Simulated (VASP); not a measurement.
**Run report: SnAs, geometry relaxation (part 2 of 3)**

The same run, continued: SnAs (Cm, 2 atoms in the cell); Kohn-Sham DFT of a periodic cell, LDA, spin-orbit coupling, VASP PAW LDA potentials, recommended, no spin polarisation (VASP 6.6.1); cutoff 180 eV, 6×6×6 k-mesh, fermi-dirac of 0.05 eV. The structure derives from an entry of the Crystallography Open Database. Some settings of this run were made unusual or wrong on purpose.

Geometry of the input (Å; fractional positions):
```
0.0000  2.8405  2.8405
2.8405  0.0000  2.8405
2.8405  2.8405  0.0000
Sn -0.0217  -0.0131  0.0240
As 0.4956  0.4826  0.5067
```

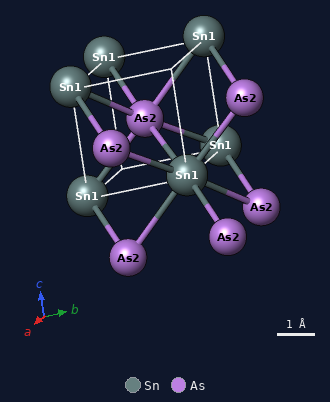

Figure 1. The input geometry (ball-and-stick view of the cell of the calculation, seen slightly off an axis; bonded neighbours outside the cell are drawn too; atoms are numbered from 1 in the order of the input).

Parts of OUTCAR, continued
```
 Following reciprocal coordinates:
            Coordinates               Weight
  0.000000  0.000000  0.000000      1.000000
  0.166667  0.000000  0.000000      2.000000
 -0.166667  0.000000  0.000000      2.000000
  0.000000  0.166667  0.000000      2.000000
  0.000000 -0.166667  0.000000      2.000000
  0.333333  0.000000  0.000000      2.000000
 -0.333333  0.000000  0.000000      2.000000
  0.000000  0.333333  0.000000      2.000000
  0.000000 -0.333333  0.000000      2.000000
  0.500000  0.000000  0.000000      2.000000
  0.000000  0.500000  0.000000      2.000000
  0.166667  0.166667  0.000000      1.000000
 -0.166667 -0.166667  0.000000      1.000000
  0.000000  0.166667  0.166667      1.000000
  0.000000 -0.166667 -0.166667      1.000000
  0.166667  0.000000  0.166667      2.000000
  0.333333  0.166667  0.000000      2.000000
 -0.333333 -0.166667  0.000000      2.000000
  0.000000  0.333333  0.166667      2.000000
  0.000000 -0.333333 -0.166667      2.000000
  0.166667  0.000000  0.333333      2.000000
 -0.166667  0.000000 -0.333333      2.000000
  0.333333  0.166667  0.333333      2.000000
 -0.333333 -0.166667 -0.333333      2.000000
 [... further k-points ...]
   k-points           NKPTS =    126   k-points in BZ     NKDIM =    126   number of bands    NBANDS=     26
   number of dos      NEDOS =    301   number of ions     NIONS =      2
   total plane-waves  NPLWV =   2744
   dimension x,y,z NGX =    14 NGY =   14 NGZ =   14
   dimension x,y,z NGXF=    28 NGYF=   28 NGZF=   28
   ions per type =               1   1
   NGX,Y,Z   is equivalent  to a cutoff of   5.79,  5.79,  5.79 a.u.
   NGXF,Y,Z  is equivalent  to a cutoff of  11.59, 11.59, 11.59 a.u.
 SYSTEM =  SnAs
   PREC   = normal    normal or accurate (medium, high low for compatibility)
   ISTART =      0    job   : 0-new  1-cont  2-samecut
   ICHARG =      2    charge: 1-file 2-atom 10-const
   ISPIN  =      1    spin polarized calculation?
   LNONCOLLINEAR =      T non collinear calculations
   LSORBIT =      T    spin-orbit coupling
   LASPH  =      T    aspherical Exc in radial PAW
   ENCUT  =  180.0 eV  13.23 Ry    3.64 a.u.   4.39  4.39  4.39*2*pi/ulx,y,z
   NELM   =     76;   NELMIN=  2; NELMDL= -5     # of ELM steps
   EDIFF  = 0.1E-06   stopping-criterion for ELM
   LREAL  =      F    real-space projection
   EDIFFG = -.1E-01   stopping-criterion for IOM
   NSW    =     30    number of steps for IOM
   IBRION =      2    ionic relax: 0-MD 1-quasi-New 2-CG
   NFREE  =      1    steps in history (QN), initial steepest desc. (CG)
   ISIF   =      2    stress and relaxation
   ISYM   =      2    0-nonsym 1-usesym 2-fastsym
   POTIM  = 0.5000    time-step for ionic-motion
   TEBEG  =    0.0;   TEEND  =   0.0 temperature during run
   PSTRESS=    0.0 pullay stress
   NELECT =      19.0000    total number of electrons
   NUPDOWN=      -1.0000    fix difference up-down
   EMIN   =  10.00;   EMAX   =-10.00  energy-range for DOS
   EFERMI =   0.00;   METHOD = LEGACY
   ISMEAR =    -1;   SIGMA  =   0.05  broadening in eV -4-tet -1-fermi 0-gaus
   EFERMI_NEDOS =   21; number of points for ismear=-14 and -15
   IALGO  =     38    algorithm
   IMIX   =      4    mixing-type and parameters
     AMIX     =   0.40;   BMIX     =  1.00
     AMIX_MAG =   1.60;   BMIX_MAG =  1.00
  volume/ion in A,a.u.               =      22.92       154.66
  Fermi-wavevector in a.u.,A,eV,Ry     =   1.220641  2.306677 20.272193  1.489964
  Thomas-Fermi vector in A             =   2.355851
   LORBIT       =     11    0 simple, 1 ext, 2 COOP (PROOUT), +10 PAW based schemes
   GGA     = CA    functional components
   LHFCALC =     F    Hartree Fock is set to
   AEXX    =    0.0000 exact exchange contribution
   IVDW    =     0    specifies the selected vdW correction
   LEPSILON=     F    determine dielectric tensor
   LRPA    =     F    only Hartree local field effects (RPA)
 conjugate gradient relaxation of ions
  energy-cutoff  :      180.00
  volume of cell :       45.84
 maximum number of plane-waves:       524
   NGX =  9   NGY =  9   NGZ =  9

--------------------------------------- Ionic step        1  -------------------------------------------

 number of electron      18.9999766 magnetization      -0.0000000      0.0000034     -0.0000000

 number of electron      18.9999766 magnetization       0.0000000     -0.0000008      0.0000000

 number of electron      18.9999766 magnetization       0.0000000      0.0000065      0.0000000

 number of electron      18.9999766 magnetization      -0.0000000     -0.0000002     -0.0000000

 Free energy of the ion-electron system (eV)
  ---------------------------------------------------
  ext. energy  EPLUGINS =         0.00000000
  ---------------------------------------------------
  free energy    TOTEN  =        -9.63005752 eV

  energy without entropy =       -9.62222378  energy(sigma->0) =       -9.62614065

------------------------ aborting loop because EDIFF is reached ----------------------------------------

  FORCE on cell =-STRESS in cart. coord.  units (eV):
  Direction    XX          YY          ZZ          XY          YZ          ZX
  --------------------------------------------------------------------------------------
  -------------------------------------------------------------------------------------
  Total       -9.7169208     -9.8562322     -9.8056173      0.0000000      0.0000000     -0.0248417
  in kB     -339.6447220   -344.5142034   -342.7450139      0.0000000      0.0000000     -0.8683162
  external PRESSURE =    -342.3013131 kB  Pullay stress =       0.0000000 kB

 VOLUME and BASIS-vectors are now :
 -----------------------------------------------------------------------------
  energy-cutoff  :      180.00
  volume of cell :       45.84
      direct lattice vectors                 reciprocal lattice vectors
     0.000000000  2.840500000  2.840500000    -0.176025348  0.176025348  0.176025348
     2.840500000  0.000000000  2.840500000     0.176025348 -0.176025348  0.176025348
     2.840500000  2.840500000  0.000000000     0.176025348  0.176025348 -0.176025348

 POSITION                                       TOTAL-FORCE (eV/Angst)
 -----------------------------------------------------------------------------------
      2.87156      2.84698      5.58219        -0.102129      0.000000      0.062451
      2.81000      2.84696      2.77839         0.102129      0.000000     -0.062451
 -----------------------------------------------------------------------------------
    total drift:                                0.011337      0.002951      0.000657

  FREE ENERGIE OF THE ION-ELECTRON SYSTEM (eV)
  ---------------------------------------------------
  free  energy   TOTEN  =        -9.6300575230 eV

  energy  without entropy=       -9.6222237782  energy(sigma->0) =       -9.62614065

--------------------------------------- Ionic step        2  -------------------------------------------

 number of electron      18.9999768 magnetization      -0.0000000      0.0000000     -0.0000000

 number of electron      18.9999768 magnetization       0.0000000      0.0000000      0.0000000

 number of electron      18.9999768 magnetization       0.0000000      0.0000000     -0.0000000

------------------------ aborting loop because EDIFF is reached ----------------------------------------

  FORCE on cell =-STRESS in cart. coord.  units (eV):
  Direction    XX          YY          ZZ          XY          YZ          ZX
  --------------------------------------------------------------------------------------
  -------------------------------------------------------------------------------------
  Total       -9.7356399     -9.8533054     -9.8105105      0.0000000      0.0000000     -0.0235737
  in kB     -340.2990286   -344.4119011   -342.9160515      0.0000000      0.0000000     -0.8239953
  external PRESSURE =    -342.5423270 kB  Pullay stress =       0.0000000 kB

 VOLUME and BASIS-vectors are now :
 -----------------------------------------------------------------------------
  energy-cutoff  :      180.00
  volume of cell :       45.84
      direct lattice vectors                 reciprocal lattice vectors
     0.000000000  2.840500000  2.840500000    -0.176025348  0.176025348  0.176025348
     2.840500000  0.000000000  2.840500000     0.176025348 -0.176025348  0.176025348
     2.840500000  2.840500000  0.000000000     0.176025348  0.176025348 -0.176025348

 POSITION                                       TOTAL-FORCE (eV/Angst)
 -----------------------------------------------------------------------------------
      2.87156      2.84698      5.58219        -0.092735      0.000000      0.057204
      2.81492      2.84696      2.77538         0.092735      0.000000     -0.057204
 -----------------------------------------------------------------------------------
    total drift:                                0.011362      0.002945      0.000609

  FREE ENERGIE OF THE ION-ELECTRON SYSTEM (eV)
  ---------------------------------------------------
  free  energy   TOTEN  =        -9.6307441080 eV

  energy  without entropy=       -9.6228477585  energy(sigma->0) =       -9.62679593

--------------------------------------- Ionic step        3  -------------------------------------------

 number of electron      18.9999775 magnetization      -0.0000000      0.0000000     -0.0000000

 number of electron      18.9999775 magnetization       0.0000000      0.0000000      0.0000000

 number of electron      18.9999775 magnetization       0.0000000      0.0000000     -0.0000000

------------------------ aborting loop because EDIFF is reached ----------------------------------------

  FORCE on cell =-STRESS in cart. coord.  units (eV):
  Direction    XX          YY          ZZ          XY          YZ          ZX
  --------------------------------------------------------------------------------------
  -------------------------------------------------------------------------------------
  Total       -9.7789792     -9.8428058     -9.8193942      0.0000000      0.0000000     -0.0203588
  in kB     -341.8139078   -344.0448999   -343.2265702      0.0000000      0.0000000     -0.7116188
  external PRESSURE =    -343.0284593 kB  Pullay stress =       0.0000000 kB

 VOLUME and BASIS-vectors are now :
 -----------------------------------------------------------------------------
  energy-cutoff  :      180.00
  volume of cell :       45.84
      direct lattice vectors                 reciprocal lattice vectors
     0.000000000  2.840500000  2.840500000    -0.176025348  0.176025348  0.176025348
     2.840500000  0.000000000  2.840500000     0.176025348 -0.176025348  0.176025348
     2.840500000  2.840500000  0.000000000     0.176025348  0.176025348 -0.176025348

 POSITION                                       TOTAL-FORCE (eV/Angst)
 -----------------------------------------------------------------------------------
      2.87156      2.84698      5.58219        -0.065713      0.000000      0.041770
      2.82970      2.84696      2.76634         0.065713      0.000000     -0.041770
 -----------------------------------------------------------------------------------
    total drift:                                0.011378      0.002942      0.000512

  FREE ENERGIE OF THE ION-ELECTRON SYSTEM (eV)
  ---------------------------------------------------
  free  energy   TOTEN  =        -9.6324399198 eV

  energy  without entropy=       -9.6243805087  energy(sigma->0) =       -9.62841021

--------------------------------------- Ionic step        4  -------------------------------------------

 number of electron      18.9999779 magnetization      -0.0000000      0.0000000     -0.0000000

 number of electron      18.9999779 magnetization       0.0000000      0.0000000     -0.0000000

 number of electron      18.9999779 magnetization       0.0000000      0.0000000      0.0000000

------------------------ aborting loop because EDIFF is reached ----------------------------------------

  FORCE on cell =-STRESS in cart. coord.  units (eV):
  Direction    XX          YY          ZZ          XY          YZ          ZX
  --------------------------------------------------------------------------------------
  -------------------------------------------------------------------------------------
  Total       -9.8247999     -9.8294147     -9.8270800      0.0000000      0.0000000     -0.0169051
  in kB     -343.4155199   -343.5768273   -343.4952180      0.0000000      0.0000000     -0.5908998
  external PRESSURE =    -343.4958551 kB  Pullay stress =       0.0000000 kB

 VOLUME and BASIS-vectors are now :
 -----------------------------------------------------------------------------
  energy-cutoff  :      180.00
  volume of cell :       45.84
      direct lattice vectors                 reciprocal lattice vectors
     0.000000000  2.840500000  2.840500000    -0.176025348  0.176025348  0.176025348
     2.840500000  0.000000000  2.840500000     0.176025348 -0.176025348  0.176025348
     2.840500000  2.840500000  0.000000000     0.176025348  0.176025348 -0.176025348

 POSITION                                       TOTAL-FORCE (eV/Angst)
```

Launch command: `mpirun -np 1 vasp_ncl > vasp.out`.
